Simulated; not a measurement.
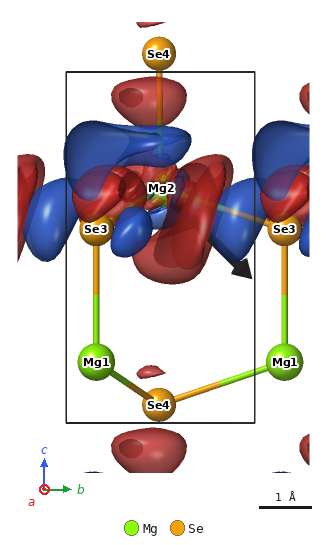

MgSe. Mg2 was moved by 0.05 Å roughly along [0 2 −1] in the axes of the cell drawn (arrow, not to scale). Change of the density less the rigid motion of the neutral atom's own density: blue surfaces at +0.001 and red ones at −0.001 e/Å³, in the cell of the calculation (origin moved) seen along the a axis.

Space group P6_3mc. The cell comes from a database of computed structures, not from a measurement.

These are results of an electronic-structure code, DFT PBEsol, scalar-relativistic, plane waves, PAW, not measurements.

In a PAW calculation such maps are meaningful between the atoms, not at the nuclei.

**How do the electrons respond beyond following the atom?**

About 0.02 e is rearranged in the cell. Outside the cores the largest gain, 0.006 e/Å³, lies 1.0 Å from a selenium nucleus and 1.6 Å from a magnesium one, and the largest loss lies at the edge of the masked core of Se.

**How much does the computed force on the atom change?**

The force on it changes by 0.28 eV/Å along the move, against it: a stiffness of about 5.5 eV/Å² for this sublattice shift.

Run times: 47 s (moved atom) and 30 s (base cell), on 1 thread of Intel(R) Xeon(R) 6975P-C (Granite Rapids), on a shared host.
